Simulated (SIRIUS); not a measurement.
**A series of single points on CsAu**

System: CsAu (Pm-3m, 2 atoms in the cell).
Method: Kohn-Sham DFT of a periodic cell, PBE, dojo-sr-pbe-0.4.1-standard, no spin polarisation (SIRIUS 7.10.0).

The 7 runs differ only in the geometry, by an even scaling of the cell at fixed fractional positions. The structure derives from an entry of the Crystallography Open Database.

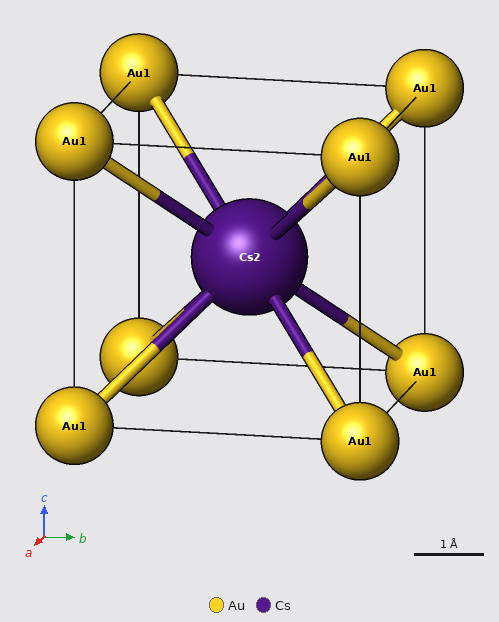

Figure 1. The structure of run 4 (ball-and-stick view of the cell of the calculation, seen slightly off an axis; atoms are numbered from 1 in the order of the input).

## Input of run 4
```
{
  "control": {
    "processing_unit": "cpu",
    "verbosity": 2,
    "num_bands_to_print": 22,
    "print_forces": true,
    "print_stress": true
  },
  "parameters": {
    "electronic_structure_method": "pseudopotential",
    "xc_functionals": ["XC_GGA_X_PBE", "XC_GGA_C_PBE"],
    "gk_cutoff": 8.8,
    "pw_cutoff": 17.6,
    "ngridk": [6, 6, 6],
    "shiftk": [0, 0, 0],
    "smearing": "fermi_dirac",
    "smearing_width": 0.0018374661,
    "num_bands": 22,
    "num_mag_dims": 0,
    "num_dft_iter": 100,
    "energy_tol": 1e-08,
    "density_tol": 1e-06
  },
  "iterative_solver": {
    "type": "davidson",
    "min_tolerance": 1e-10
  },
  "mixer": {
    "type": "anderson",
    "beta": 0.7,
    "max_history": 8
  },
  "settings": {
    "tol_ne": 1e-10
  },
  "unit_cell": {
    "lattice_vectors": [
      [8.046453838657, 0.0, 0.0],
      [0.0, 8.046453838657, 0.0],
      [0.0, 0.0, 8.046453838657]
    ],
    "atom_coordinate_units": "lattice",
    "atom_types": ["Au", "Cs"],
    "atom_files": {
      "Cs": "Cs.json",
      "Au": "Au.json"
    },
    "atoms": {
      "Au": [
        [0.0, 0.0, 0.0]
      ],
      "Cs": [
        [0.5, 0.5, 0.5]
      ]
    }
  }
}
```

Command:
```bash
upf_to_json Cs.upf
upf_to_json Au.upf
OMP_NUM_THREADS=1 sirius.scf --input=sirius.json --output=out.json --task=0
```

Run 5 has the same physical settings and fractional positions; its lattice vectors (Å) are:
```
   4.286199    0.000000    0.000000
   0.000000    4.286199    0.000000
   0.000000    0.000000    4.286199
```

## Results, with one run withheld

| run | volume per atom (Å³) | free energy per atom, from the lowest run given (meV) | pressure (GPa) | gap on the mesh (eV) |
| --- | --- | --- | --- | --- |
| 1 | 36.284 | 28.85 | 1.99 | 0.89 |
| 2 | 37.056 | 20.19 | 1.60 | 0.92 |
| 3 | 37.828 | 13.31 | 1.26 | 0.95 |
| 4 | 38.600 | 8.01 | 0.95 | 0.98 |
| 5 | 39.372 | ? | ? | ? |
| 6 | 40.144 | 1.49 | 0.42 | 1.04 |
| 7 | 40.916 | 0.00 | 0.20 | 1.06 |

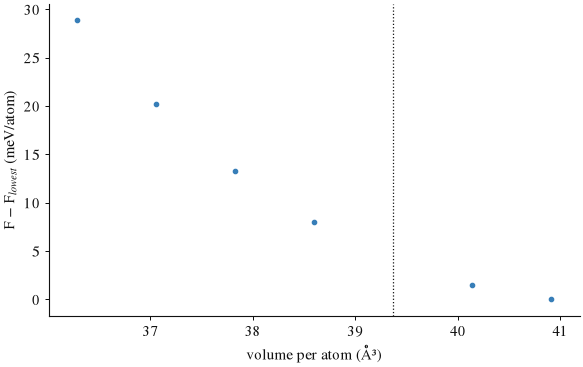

Figure 2. Free energy per atom of the runs given; the dotted line marks run 5.

What should run 5 give?

A cubic polynomial in V^(−2/3) (the Birch–Murnaghan form), fitted to the 6 runs given, misses them by under 0.01 meV per atom. With x = V^(−2/3) − 0.08784 Å⁻², it reads F = 9.1651 + 4179 x + 4.6431e+05 x² + 2.5532e+06 x³ (meV per atom). At run 5 it gives 4.12 meV per atom, and the run itself gives 4.12. The slope of the fit gives a pressure −dF/dV of 0.67 GPa there, and the run prints 0.67 GPa. The fit has no minimum inside this range. The gap on the mesh goes, without turning, from 0.89 eV in run 1 to 1.06 eV in run 7; run 5 has 1.01 eV. These are gaps of this functional on this mesh, which can miss the band edges; they aren't the measured gap.

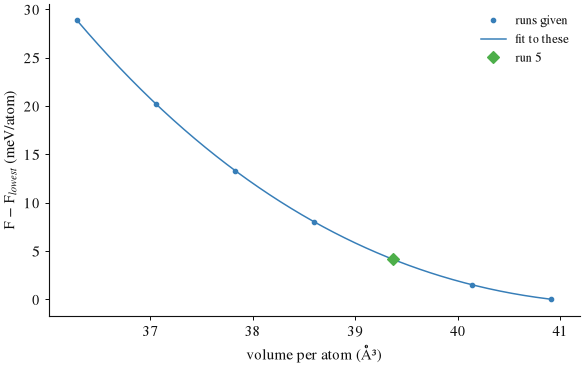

Figure 3. The fit and the withheld run.

## Some lines of the output (run 5)
```
[...]
[find] band gap (eV)                  :       1.00815517
[find] Efermi                         :       0.27238988
[find] Total energy                   :    -171.59924785 (Ha),    -343.19849570 (Ry)
[find] Free energy (E-TS)             :    -171.59924788 (Ha),    -343.19849575 (Ry)
[find] band gap (eV)                  :       1.00816114
[find] Efermi                         :       0.27238973
[find] Free energy (E-TS)             :    -171.59924788 (Ha),    -343.19849576 (Ry)
[find] band gap (eV)                  :       1.00816921
[find] Efermi                         :       0.27238949
[find] band gap (eV)                  :       1.00816502
[find] Efermi                         :       0.27238945
[find] Total energy                   :    -171.59924785 (Ha),    -343.19849571 (Ry)
[find] band gap (eV)                  :       1.00816561
[find] Efermi                         :       0.27238943
```

Notes: Spin–orbit coupling is left out, which matters for Au.

Run times: 7 timed runs behind this (PBE single point; inputs of 2 atoms) needed 94 s to 1.7 min of wall time each (median 98 s), on one thread of Arm Neoverse V1. The hosts were shared with other jobs, which can slow a run.
